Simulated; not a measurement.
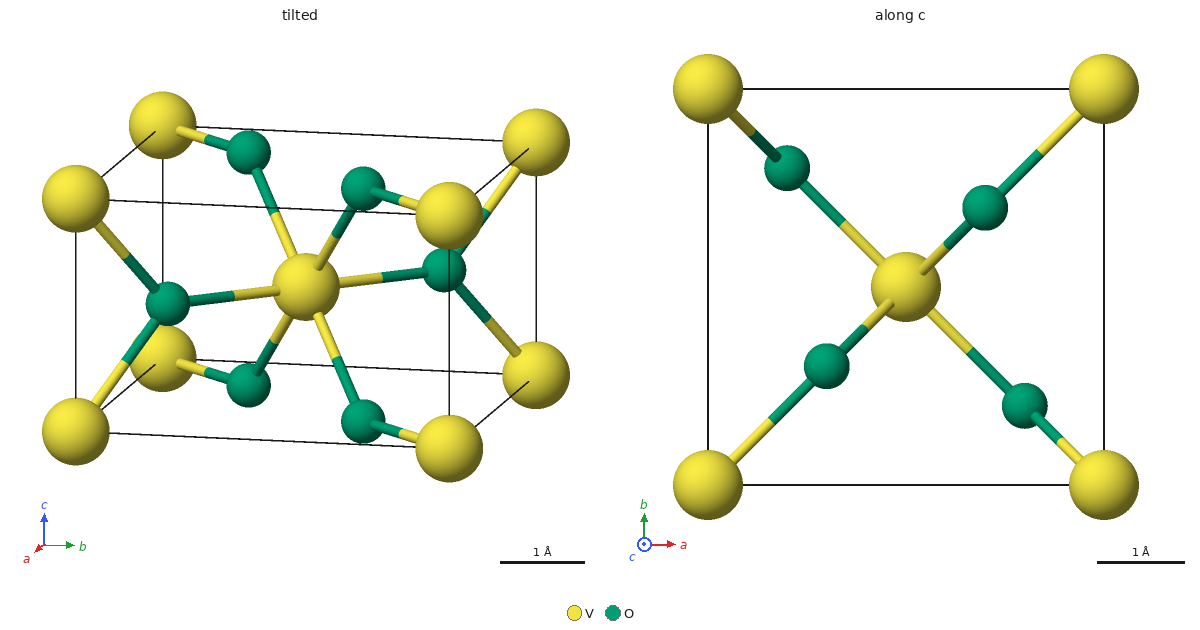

Drawn in the ball-and-stick manner and seen slightly off an axis and along the c axis. The lines enclose the conventional unit cell; boundary atoms appear with their images. Cell: a = 4.58 Å, b = 4.58 Å, c = 2.84 Å, α = 90.00°, β = 90.00°, γ = 90.00°.

The cell started as an entry, possibly a prediction, of the Crystallography Open Database. Earlier steps of the study may have refined or changed the cell and positions. It went into a calculation with the program.

Q: What is this?

A: The material is VO₂. It belongs to space group P4_2/mnm (No. 136) and has a primitive tetragonal lattice. The structure type is rutile. Content of the cell: 2 V, 4 O (Z = 2). V bonds to six O in an octahedral arrangement at about 1.9 Å. Around each O lie three V at about 1.9 Å. Some metal-metal contacts may not be counted. The bonds build a three-dimensional framework.

Computational set-up: unnamed code, DFT PBE, scalar-relativistic, plane waves, PAW, plane-wave cutoff 420 eV, k-points about 0.18 Å⁻¹ apart, Gaussian smearing of 0.1 eV, collinear spins.

Q: Which atoms carry magnetic moments in this run, and how do they order?

A: The state reached is ferromagnetic. Sizes: V 0.8 μB; net moment 2.0 μB in the run's cell of 6 atoms.

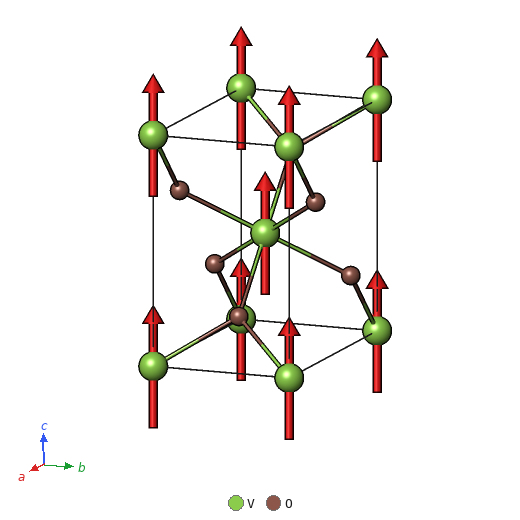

Site moments above 0.25 μB as arrows, small induced ones on non-metal atoms left out (red along the largest or up, blue against, purple across). The run's cell of 6 atoms is drawn, so axes and origin can differ from the first picture.

Q: How large a gap does the method give, if there is one?

A: No gap: in this calculation bands cross the Fermi level.

Q: How are the electrons shared out in a Bader analysis?

A: V +2.11 e; O -1.05 e.

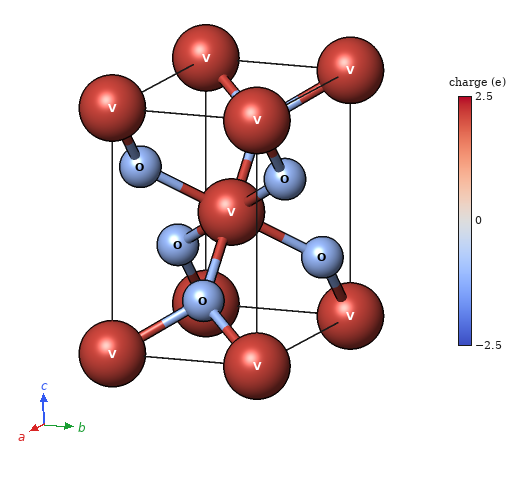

The atoms coloured by those charges. The run's cell of 6 atoms is drawn, so axes and origin can differ from the first picture.

Q: Is this the optimised geometry for these settings?

A: Yes. All forces vanish to within 0.01 eV/Å. The pressure is 0.0 GPa, close to zero.

Run time: a run of the calculation behind this (6 atoms in its input, 2 SCF iterations) took 2 min (wall time) on 2 threads of Arm Neoverse V1, with a peak memory of 1.5 GiB. The command was `dft run input.yaml --threads 2 --pin off --max-ram 5120MiB --backend cpu --events-out ev --progress --plain --runs-dir out`. The host was shared, and the program was a development build.
